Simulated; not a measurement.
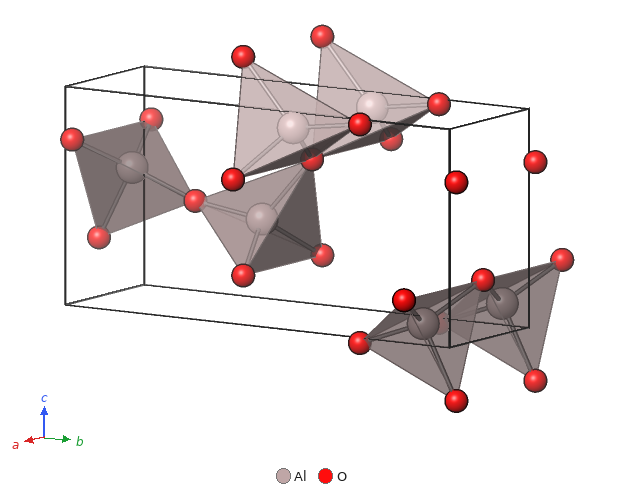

The crystal in a polyhedral representation, seen from a general direction. Thin lines show the conventional unit cell, with boundary atoms drawn in all their periodic places. Some neighbours outside the box are added.

Al₂O₃, space group Pmn2_1 (No. 31), a = 3.00 Å, b = 9.61 Å, c = 4.63 Å, α = 90.00°, β = 90.00°, γ = 90.00°.

Setup: DFT r2SCAN, scalar-relativistic, plane waves, PAW; a kinetic-energy cutoff of 500 eV, k-points about 0.26 Å⁻¹ apart, Gaussian smearing of 0.05 eV, no spin polarisation.

Q: Does it come out as a metal, or with a gap?

A: An insulator at this level, with a gap of 3.90 eV on the k-mesh (the true edges may lie between mesh points, so the gap can be somewhat smaller).

Q: State the hydrostatic pressure.

A: The computed pressure is -0.3 GPa (stretched: it would shrink). The stress isn't hydrostatic: its largest component is 1.3 GPa in size.

It derives from a structure listed in the Materials Project. The cell was then strained or its atoms displaced on purpose. It went into a calculation with the program.

At this level of theory the run's own cell isn't at rest (forces up to 1.3 eV/Å), so its distances can differ from those at equilibrium, the more so the softer the solid.

Timing: the r2SCAN single point behind this (10 atoms in its input) needed 25 s (wall time) on 2 threads of Intel Xeon Platinum 8488C (Sapphire Rapids), with a peak memory of 0.75 GiB. The command was `dft run input.yaml --threads 2 --pin off --max-ram 5120MiB --backend cpu --events-out ev --progress --plain --runs-dir out`. The host was shared, and the program was a development build.
